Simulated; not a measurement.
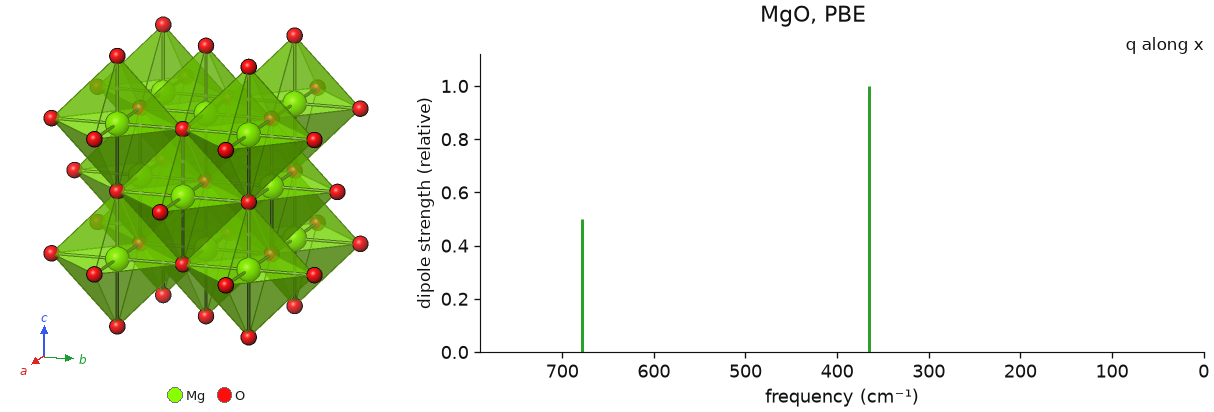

The figure shows the polar optical modes, transverse and longitudinal, approaching the zone centre along x for MgO, space group Fm-3m (No. 225). The spectrum is scaled to its strongest line. The conventional cell is drawn beside the plot.

Starting cell:
```xyz
2
Lattice="0.0000 2.1269 2.1269 2.1269 0.0000 2.1269 2.1269 2.1269 0.0000" Properties=species:S:1:pos:R:3 pbc="T T T"
Mg    0.0000    0.0000    0.0000
O     2.1269    2.1269    2.1269
```

Calculation: optical phonons of an insulator on the approach to the zone centre along x, y and z with the field of polar modes, imaginary frequencies are negative; plane waves with PAW datasets. Level: PBE, no spin polarisation.

wave cutoff 420 eV; k mesh 10×10×10; occupations fixed; pressure 0 GPa.

Question: Which of the stronger lines are transverse and which longitudinal?

Answer: The transverse (TO, twofold) lines lie at 364.8 and the longitudinal (LO) ones at 678.0 cm⁻¹, the same along x, y and z by the cubic symmetry.

The PBE phonon run behind this took 12 s (wall time) on one thread of Intel Xeon Platinum 8488C (Sapphire Rapids), with a peak memory of 0.43 GiB. The command was `dft run input.yaml --threads 1 --pin off --max-ram 3072MiB --backend cpu --events-out ev --progress --plain --runs-dir out`. The host was shared, and the program was a development build.
